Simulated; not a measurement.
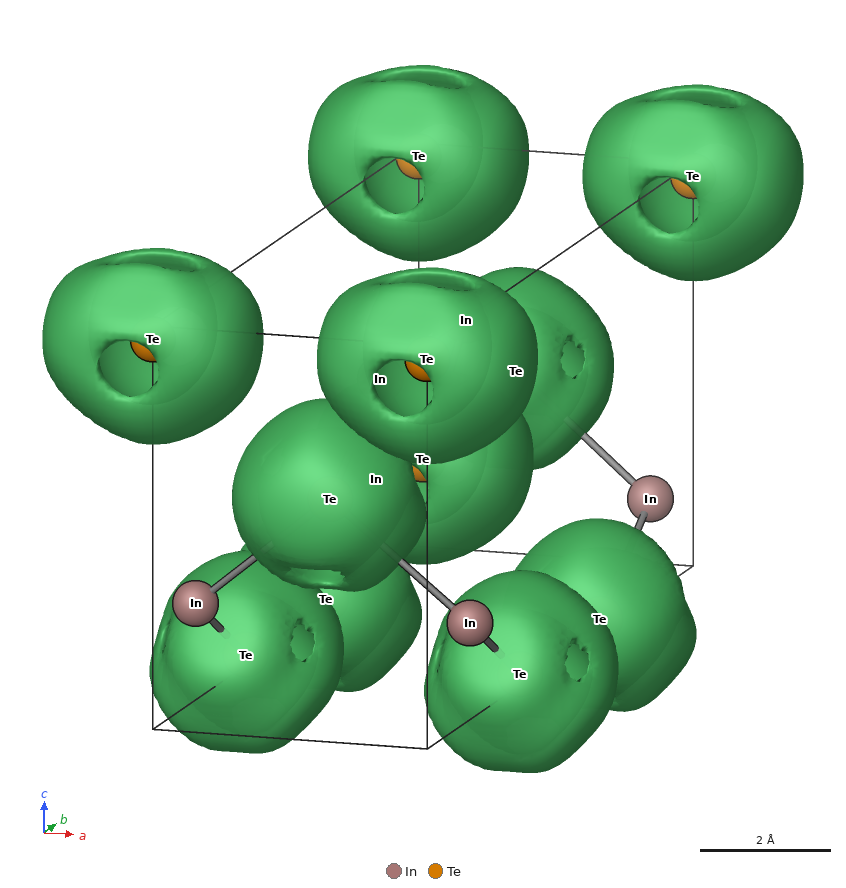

The picture shows: In₂Te₃. Isosurface of the electron localisation function at 0.6 (green), seen slightly off an axis. Core shells and regions of very low density are left out. Sticks mark near contacts.

Space group Imm2; a structure from a database of computed crystals, not necessarily the ambient phase; started from the database_44 prototype, which need not be the ambient phase.

The calculation used DFT PBE, scalar-relativistic, plane waves, PAW.

### What do the ELF domains correspond to?

At this value the surface marks out four regions on Te in which the atom's valence shell and bonds are merged and two regions wrapped around Te (the valence shell of each), counted in one cell of 10 atoms. Any copies at cell faces, edges or corners count once. Along the contacts the grid gives the following. In–Te (2.77 Å): the ELF peaks at about 0.65 in the valence shell of Te, 1.3 Å from its nucleus, and is about 0.60 at the midpoint. In–Te (2.87 Å): the ELF peaks at about 0.70 in the valence shell of Te, 1.3 Å from its nucleus, and is about 0.60 at the midpoint.

Cost: the PBE cell relaxation behind this (5 atoms in its input) took 2.8 min on 4 threads of Arm Neoverse V2, with a peak memory of 1.3 GiB. Launch command: `dft run input.yaml --threads 4 --pin off --max-ram 8192MiB --backend cpu --events-out ev --progress --plain --runs-dir out`. The host was shared, so the time is rough. The program was a development build.
